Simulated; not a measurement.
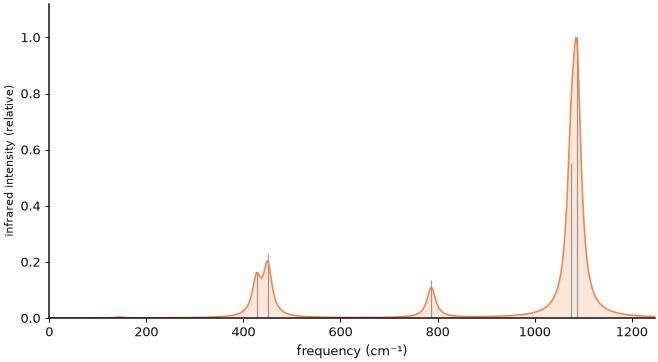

Figure. Infrared spectrum of the zone-centre phonons for SiO₂, space group I-42d (No. 122). Lines are broadened by Lorentzians of 21 cm⁻¹ full width; the spectrum is scaled to its strongest line. These are zero-field (TO) frequencies; inactive modes don't show.

The strongest infrared line is at 1086.9 cm⁻¹, followed by 1075.4 (55 % of it), 449.9 (23 % of it) and 427.1 (16 % of it).

Calculation: infrared-active and silent optical phonons at the zone centre of an insulator with atoms at rest in the given cell, intensity summed over the level, zero macroscopic field, imaginary frequencies are negative; PAW. Level: LDA, no spin polarisation.

- wave cutoff: 420 eV
- k mesh: 8×8×8
- occupations: fixed
- volume relative to the relaxed cell: 0.98

Structure:
```yaml
crystal:
  lattice:
    - [-2.44091, 2.44091, 3.63492]
    - [2.44091, -2.44091, 3.63492]
    - [2.44091, 2.44091, -3.63492]
  atoms:
    - { symbol: Si, position: [0.00000, 0.00000, 0.00000] }
    - { symbol: Si, position: [0.75000, 0.25000, 0.50000] }
    - { symbol: O, position: [0.98137, 0.62500, 0.85637] }
    - { symbol: O, position: [0.37500, 0.23137, 0.35637] }
    - { symbol: O, position: [0.76863, 0.12500, 0.14363] }
    - { symbol: O, position: [0.87500, 0.01863, 0.64363] }
```

The LDA phonon run behind this took 3.5 min on 2 threads of Arm Neoverse V2, with a peak memory of 2 GiB. Launch command: `dft run input.yaml --threads 2 --pin off --max-ram 6144MiB --backend cpu --events-out ev --progress --plain --runs-dir out`. The host was shared with other jobs. The program was a development build.
